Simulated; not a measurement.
HgF: several calculations on one system

## 1. Relaxation

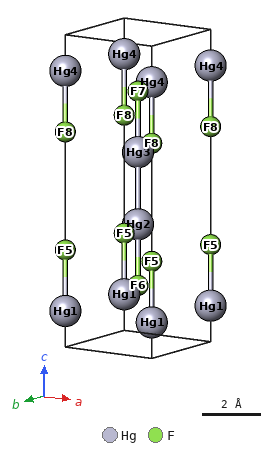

This is the input geometry for a relaxation of crystalline HgF (set up in I4/mmm). A ball-and-stick model of the cell of the calculation, seen from a free direction.

Case: uniaxial strain along c of +1.5 %; a, b and atoms relaxed.

All numbers below come from DFT r2SCAN, scalar-relativistic, plane waves, PAW.

Input file:
```yaml
crystal:
  lattice:
    - [3.6572207282, 0.0, 0.0]
    - [0.0, 3.6572207282, 0.0]
    - [0.0, 0.0, 11.1355460316]
  atoms:
    - { symbol: Hg, position: [0.0, 0.0, 0.1155237784] }
    - { symbol: Hg, position: [0.5, 0.5, 0.3844762216] }
    - { symbol: Hg, position: [0.5, 0.5, 0.6155237784] }
    - { symbol: Hg, position: [0.0, 0.0, 0.8844762216] }
    - { symbol: F, position: [0.0, 0.0, 0.3109911038] }
    - { symbol: F, position: [0.5, 0.5, 0.1890088962] }
    - { symbol: F, position: [0.5, 0.5, 0.8109911038] }
    - { symbol: F, position: [0.0, 0.0, 0.6890088962] }
basis:
  ecutwfc: 500
kpoints:
  mp_grid: { grid: [8, 8, 4] }
hamiltonian:
  xc: r2scan
scf:
  occupations: { method: gaussian, width: 0.02 }
output:
  forces: true
  stress: true
  eigenvalues: true
  write_density: true
  write_potential: true
  elf: true
  volumetric_format: npy
relax:
  adjacent_minimum: "off"
  f_tol: 0.008
  max_steps: 40
  cell: { stress_tol: 0.015, fix: [c, angles] }
```

Run as
```bash
dft run input.yaml --threads 1 --pin off --max-ram 2560MiB --backend cpu --events-out ev --progress --plain --runs-dir out
```

Q: Where does the relaxation end?

A: The energy falls by 1.7 meV per atom in 3 accepted moves (5 points after the start). The largest force component goes from 0.15 to 0.0037 eV/Å. The pressure goes from −1.63 to −0.70 GPa. The line search rejected the trial step at point 1 of the run, counted from 0. At 1 point the geometry stayed and the basis and grid were re-selected for the new cell (energy shift of 0.1 meV per atom at most each time). The largest moves relative to the cell, 0.029 Å, are those of F5, F6, F7 and F8. F7 goes along −c. By element the largest moves are F 0.029 Å, Hg 0.011 Å. The volume changes by −1.1 %, with a = b 3.657 → 3.637 Å (−0.5 %), c unchanged at 11.136 Å. Near-neighbour distances that change, for instance: Hg1–Hg4 2.573 → 2.551 Å, Hg1–F5 2.177 → 2.159 Å. The space group stays I4/mmm (No. 139).

Limits of the set-up: without a dispersion correction the spacing of layers or molecules that only dispersion holds together is unreliable.

## 2. Relaxation

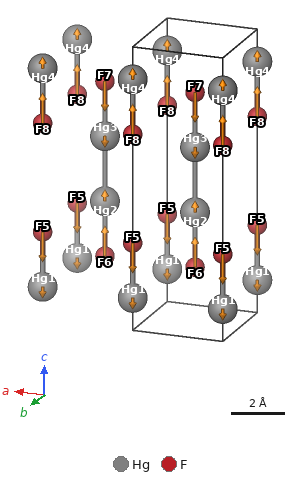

A relaxation of a crystal of HgF (set up in I4/mmm). The starting structure is drawn; orange arrows show the displacements (the part carried along by the change of the cell is left out), magnified 50 times.

Style: ball-and-stick. Shown: the cell of the calculation, repeated 2 × 1 × 1 with one cell outlined, from a free direction.

Case: uniaxial strain along c of +3.0 %; a, b and atoms relaxed.

The calculation used an electronic-structure code, DFT r2SCAN, scalar-relativistic, plane waves, PAW. (plane-wave cutoff 500 eV; k-point mesh 8 × 8 × 4; occupations gaussian; smearing width 0.02 eV; no spin polarisation; cell relaxed at fixed c, angles; force threshold 0.008 eV/Å; at most 40 steps)

Which element moves most?

Answer. Fluorine: up to 0.024 Å, against 0.010 Å for mercury.

Describe the change and its energy.

Answer. The energy falls by 2.0 meV per atom in 4 accepted moves (5 points after the start). The largest force component goes from 0.14 to 0.00013 eV/Å. The pressure goes from −2.64 to −1.46 GPa. At 1 point the geometry stayed and the basis and grid were re-selected for the new cell (energy shift of 0.2 meV per atom at most each time). The largest moves relative to the cell, 0.024 Å, are those of F5, F6, F7 and F8. F5 goes along −c. By element the largest moves are F 0.024 Å, Hg 0.010 Å. Cell: a = b 3.643 → 3.605 Å (−1.1 %), c unchanged at 11.300 Å. Volume −2.1 %. Near-neighbour distances that change, for instance: Hg1–Hg4 2.588 → 2.569 Å, Hg1–F5 2.191 → 2.176 Å. The space group stays I4/mmm (No. 139). The run took 3.6 min on 1 thread of AMD EPYC 7R32 (Zen 2) (shared host), peak memory 0.94 GiB.

Limits of the set-up: without a dispersion correction the spacing of layers or molecules that only dispersion holds together is unreliable.

## 3. A change

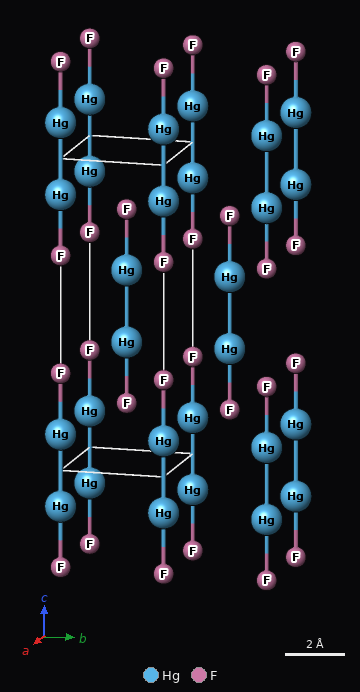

Reference structure: solid HgF (set up in I4/mmm). Style: ball-and-stick. Shown: the cell of the calculation, repeated 1 × 2 × 1 with one cell outlined, slightly off an axis.

Method: DFT r2SCAN, scalar-relativistic, plane waves, PAW. (plane-wave cutoff 500 eV; k-point mesh 8 × 8 × 4; occupations gaussian; smearing width 0.02 eV; no spin polarisation)

Change: Uniaxial strain along c, −3.0 %, is applied. The a and b axes and the atoms are relaxed.

Input
```yaml
crystal:
  lattice:
    - [3.6985193312, 0.0, 0.0]
    - [0.0, 3.6985193312, 0.0]
    - [0.0, 0.0, 10.6418518726]
  atoms:
    - { symbol: Hg, position: [0.0, 0.0, 0.1166541855] }
    - { symbol: Hg, position: [0.5, 0.5, 0.3833458145] }
    - { symbol: Hg, position: [0.5, 0.5, 0.6166541855] }
    - { symbol: Hg, position: [0.0, 0.0, 0.8833458145] }
    - { symbol: F, position: [0.0, 0.0, 0.3138859883] }
    - { symbol: F, position: [0.5, 0.5, 0.1861140117] }
    - { symbol: F, position: [0.5, 0.5, 0.8138859883] }
    - { symbol: F, position: [0.0, 0.0, 0.6861140117] }
basis:
  ecutwfc: 500
kpoints:
  mp_grid: { grid: [8, 8, 4] }
hamiltonian:
  xc: r2scan
scf:
  occupations: { method: gaussian, width: 0.02 }
output:
  forces: true
  stress: true
  eigenvalues: true
relax:
  adjacent_minimum: "off"
  f_tol: 0.008
  max_steps: 40
  cell: { stress_tol: 0.015, fix: [c, angles] }
```

Launched with:
```bash
dft run input.yaml --threads 1 --pin off --max-ram 2560MiB --backend cpu --events-out ev --progress --plain --runs-dir out
```

### Predict the response.

The volume changes by +0.9 %, with a = b 3.671 → 3.744 Å (+2.0 %), c 10.971 → 10.642 Å (−3.0 %). The largest moves relative to the cell, 0.066 Å, are those of F5, F6, F7 and F8. F7 goes along +c. By element the largest moves are F 0.066 Å, Hg 0.026 Å. Near-neighbour distances before and after: Hg–Hg 2.535 → 2.510 Å, F–Hg 2.144 → 2.121 Å. The space group stays I4/mmm (No. 139). The energy rises by 6.5 meV per atom. Pressure: 0.0 GPa before, 1.1 GPa after. The principal stresses (compression positive) are 3.5 GPa along c and none across it.

Drawn alike, the variant:

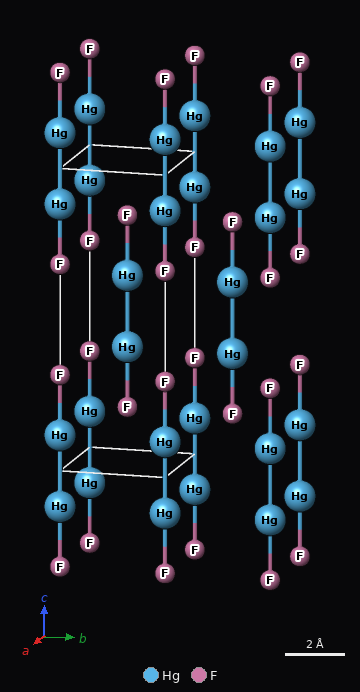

Limits of the set-up: without a dispersion correction the spacing of layers or molecules that only dispersion holds together is unreliable.

## 4. Series

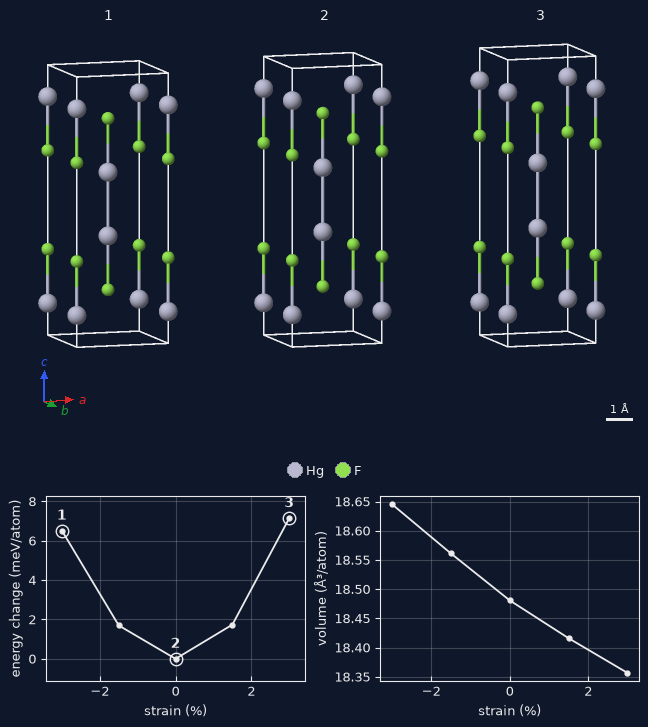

Members of a series of calculations on a crystal of HgF (set up in I4/mmm), marked on the first curve. Style: ball-and-stick. Shown: the cell of the calculation, from a free direction.

These are results of DFT r2SCAN, scalar-relativistic, plane waves, PAW, not measurements. (plane-wave cutoff 500 eV; k-point mesh 8 × 8 × 4; occupations gaussian; smearing width 0.02 eV; no spin polarisation)

Question: Describe the series.

Answer: Uniaxial strain along c; a, b and atoms relaxed. 1 (strain −3.0 %): energy change 6.5 meV/atom, volume 18.65 Å³ per atom. 2 (strain 0.0 %): energy change 0.0 meV/atom, volume 18.48 Å³ per atom. 3 (strain 3.0 %): energy change 7.1 meV/atom, volume 18.36 Å³ per atom. The rest compares 1 with 3. The drawn cell changes as follows: a = b 3.744 → 3.605 Å (−3.7 %), c 10.642 → 11.300 Å (+6.2 %); the volume changes by −1.5 %. Some distances before and after: Hg–Hg 2.510 → 2.569 Å, F–Hg 2.121 → 2.176 Å.

Limits of the set-up: without a dispersion correction the spacing of layers or molecules that only dispersion holds together is unreliable.
